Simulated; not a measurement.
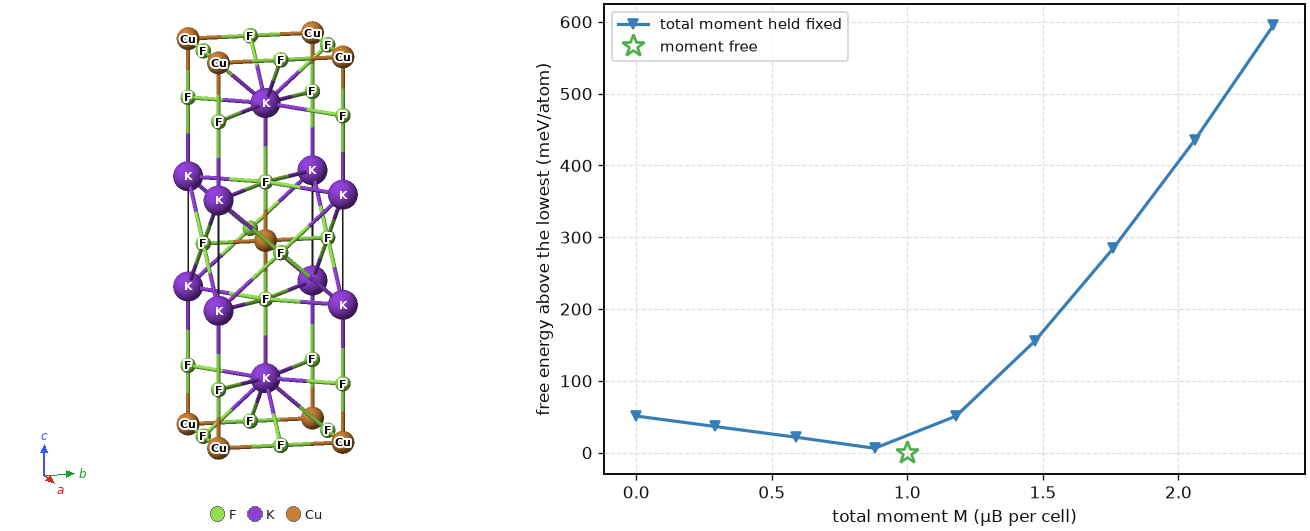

Beside the plot: the structure in its conventional cell.

Fixed-spin-moment scan.
The run: K2CuF4 (I4/mmm, 7 atoms in the cell), by the program, DFT, r2SCAN, PAW, plane waves, scalar-relativistic; cutoff 500 eV, 4×4×6 k-mesh, Fermi–Dirac smearing of 0.05 eV, collinear spins.

### Which total moment is preferred in this cell?

Among the held moments the energy is lowest at M = 0.9 μB. The best free run ends at M = 1.0 μB, at or below every held value. Antiparallel orders weren't tried, and these are the states found from these starts; lower ones may exist.

### How far does the point at M = 0 lie above the minimum?

About 51 meV/atom. That run is non-magnetic, so this is the energy of forming the moments.

Run times: 11 timed runs behind this (inputs of 7 atoms) needed 4.9 to 20 s of wall time each (median 11 s), on 2 threads of AMD EPYC 9R45 (Zen 5). The hosts were shared, and the program was a development build.
